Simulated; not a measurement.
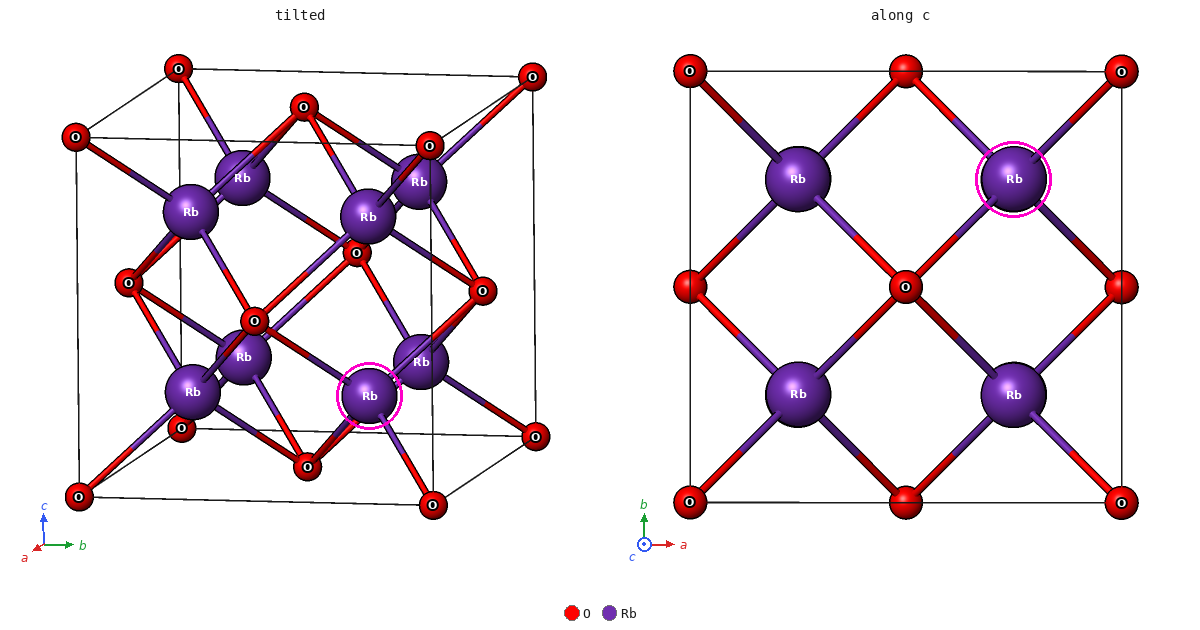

View slightly off an axis and along the c axis, drawn as a ball-and-stick model. Thin lines show the drawn cell (a repeat of the simulation cell), with boundary atoms drawn in all their periodic places.

The box has a = 6.693 Å, b = 6.693 Å, c = 6.699 Å, α = 88.18°, β = 88.18°, γ = 90.00°.

Bonds are drawn for O–Rb up to 3.58 Å (cut-off distances).

Determine the stoichiometry.

Answer. Rb₂O. The cell holds 8 Rb, 4 O, counting shared atoms by their share.

Look at the ringed atom: what is it and what does it bond to?

Answer. It is a rubidium atom, bonded to four O in a tetrahedral arrangement at about 2.8 to 3.0 Å.

How far does the bonding extend?

Answer. The bonds build a three-dimensional framework.

If the small displacements are ignored, what structure is it?

Answer. Strictly the space group is C2/m (No. 12, within 0.01 Å). It is a distorted form of a face-centred cubic structure, space group Fm-3m (No. 225) within 0.45 Å: antifluorite.

The structure was taken from a structure based on an entry of the Crystallography Open Database. Later steps of the study changed the cell or its atoms. The atoms were relaxed in a fixed cell with DFT PBEsol, scalar-relativistic, plane waves, PAW.

The PBEsol relaxation behind this (6 atoms in its input) needed 25 s of wall time on one thread (processor not recorded). The program was a development build.
